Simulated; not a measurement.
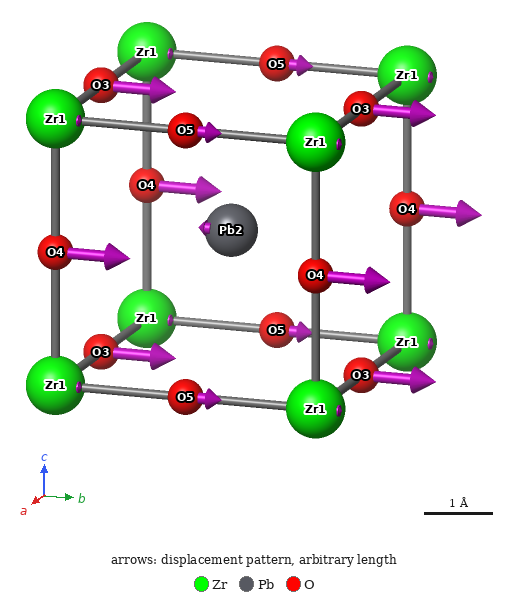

The lowest optical mode of a crystal of ZrPbO$_{3}$ relaxed at 8 GPa, space group Pm-3m (No. 221), at the zone centre. The purple arrows give the relative displacements of the atoms. Style: ball-and-stick. Shown: the cell of the calculation, slightly off an axis. Only the shorter bonds are drawn.

These are results of an electronic-structure code, DFT PBEsol, scalar-relativistic, plane waves, PAW, not measurements. Settings: plane-wave cutoff 420 eV; k-point mesh 8 × 8 × 8; occupations fixed; target pressure 8 GPa; no spin polarisation.

Frequencies are those without the non-analytic (LO–TO) term.

Is the structure stable against all modes at this point?

No. This is the T₁u mode (triply degenerate; one member of the set is drawn) at 143i cm⁻¹, the lowest optical level, infrared-active by symmetry. All motion is along b; the kinetic energy is shared as O 78 %, Pb 21 %, Zr 1 %. The frequency is imaginary, so the structure is unstable against this distortion. Freezing in the drawn pattern lowers the space group from Pm-3m to P4mm (No. 99). Its infrared intensity is 83 (D/Å)²/amu for the set. In all, 2 levels are unstable: T₁u 143i cm⁻¹, T₂u 38i cm⁻¹.

The PBEsol phonon run behind this took 8.7 min (wall time) on one thread of AMD EPYC 7571, with a peak memory of 1.6 GiB. Command: `dft run input.yaml --threads 1 --pin off --max-ram 3072MiB --backend cpu --events-out ev --progress --plain --runs-dir out`. The host was shared, and the program was a development build.
